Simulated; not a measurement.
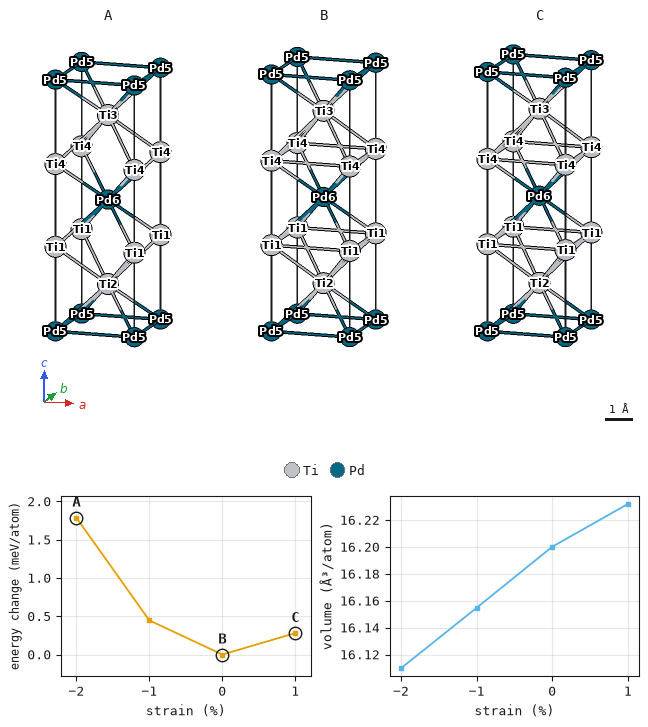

Members of a series of calculations on solid Ti₂Pd (set up in I4/mmm), marked on the first curve. Style: ball-and-stick. Shown: the cell of the calculation, slightly off an axis.

Computed with DFT PBE, scalar-relativistic, plane waves, PAW. Set-up: plane-wave cutoff 420 eV; k-point mesh 12 × 12 × 4; occupations gaussian; smearing width 0.1 eV; no spin polarisation.

> Describe the series.

Uniaxial strain along c; a, b and atoms relaxed. A (strain −2.0 %): energy change 1.8 meV/atom, volume 16.11 Å³ per atom. B (strain 0.0 %): energy change 0.0 meV/atom, volume 16.20 Å³ per atom. C (strain 1.0 %): energy change 0.3 meV/atom, volume 16.23 Å³ per atom. The rest compares A with C. The volume changes by +0.8 %, with a = b 3.145 → 3.110 Å (−1.1 %), c 9.772 → 10.071 Å (+3.1 %). Some distances before and after: Pd–Pd 3.145 → 3.110 Å, Ti–Ti 3.145 → 3.110 Å, Ti–Ti 2.783 → 2.794 Å.

Wall-clock times with 6 atoms in the input, where recorded: PBE single point, 18 s; PBE cell relaxation (3 runs), 3.4 to 4.2 min each. They ran on one thread (processor not recorded). The times give a sense of scale, and aren't a controlled comparison. The program was a development build.
